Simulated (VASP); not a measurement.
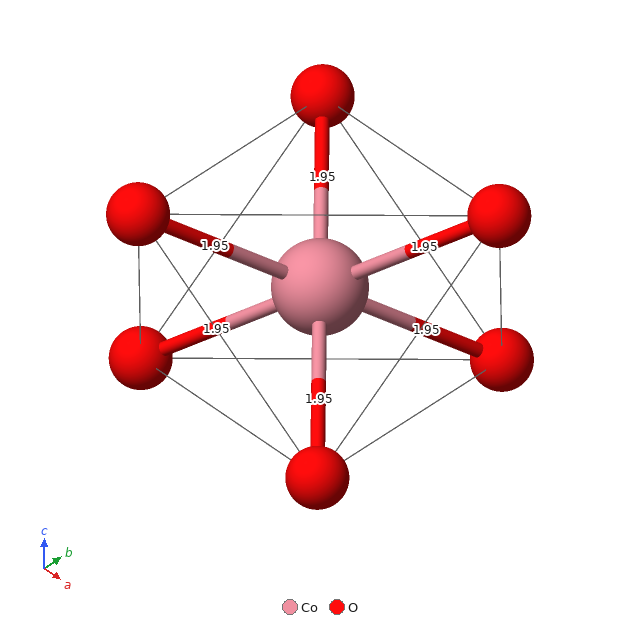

The CoO6 unit about Co in NaCoO₂. Source: coordinates from a relaxation with VASP, VASP Kohn-Sham DFT of a periodic cell, PBE, VASP PAW PBE potentials, gw.

NaCoO2, space group R-3m:H (No. 166), a = 2.925 Å, b = 2.925 Å, c = 15.548 Å, α = 90.00°, β = 90.00°, γ = 120.00°

```json
{"site": "Co", "Wyckoff": "3b", "x": "0.3333", "y": "0.6667", "z": "0.1667"}
{"site": "Na", "Wyckoff": "3a", "x": "0.0000", "y": "0.0000", "z": "0.0000"}
{"site": "O", "Wyckoff": "6c", "x": "0.6667", "y": "0.3333", "z": "0.1039"}
```

**Compute the usual distortion measures of this polyhedron.**

It is closest to the octahedron.

```csv
measure,value
mean bond length,1.951 Å
bond-length distortion index (Baur),0.000
effective coordination number (Hoppe),6.00
shape measure against the octahedron,0.83
shape measure against the trigonal prism,16.55
centre off the ligands' centroid by,0.00 Å
polyhedral volume,9.65 Å³
quadratic elongation,1.017
bond-angle variance,55.5 deg²
```

Time and hardware: the PBE cell relaxation behind this (4 atoms in its input) needed 41 min of wall time on one MPI rank of Intel Xeon 6975P-C (Granite Rapids). Launch command: `mpirun -np 1 vasp_std > vasp.out`. The host was shared, so the time is rough.
